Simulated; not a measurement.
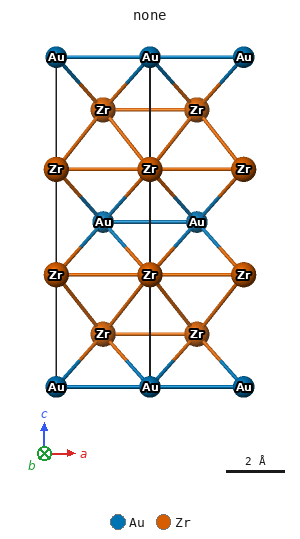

Crystalline Zr2Au (set up in I4/mmm), relaxed (cell and atoms) with several dispersion corrections. The picture shows the result with none. Style: ball-and-stick. Shown: the conventional cell (2 times the calculation's cell), repeated 2 × 1 × 1 with one cell outlined, along the b axis. Lengths and directions refer to the drawn axes.

Computed with an electronic-structure code: PBEsol, built-in PAW. Settings: plane-wave cutoff 420 eV; k-point mesh 11 × 11 × 11; occupations fermi-dirac; smearing width 0.05 eV; no spin polarisation; cell and atoms relaxed; force threshold 0.01 eV/Å.

```
dispersion correction  volume (Å³/atom)  a (Å)   c (Å)
                 none            20.491  3.269  11.506
           D3(BJ)-ATM                 ?      ?       ?
               D3(BJ)            19.755  3.226  11.388
                   D4            20.267  3.257  11.465
```

### One row is withheld. What does the calculation give there?

With D3(BJ)-ATM the volume falls between D3(BJ) (19.755) and D4 (20.267). The calculation gives 19.906 Å³/atom (a = 3.236 Å, c = 11.409 Å). In order of volume: D3(BJ) < D3(BJ)-ATM < D4 < none; the spread is 3.7 %.

Whether another phase lies lower wasn't checked.

Cost: 4 timed runs behind this (inputs of 3 atoms) took 15 to 30 s of wall time each, on 2 threads of Intel Xeon 6975P-C (Granite Rapids). For example: PBEsol cell relaxation, 19 s; PBEsol+D3(BJ) cell relaxation, 25 s; PBEsol+D4 cell relaxation, 30 s. This isn't a like-for-like benchmark. The hosts were shared, and the program was a development build.
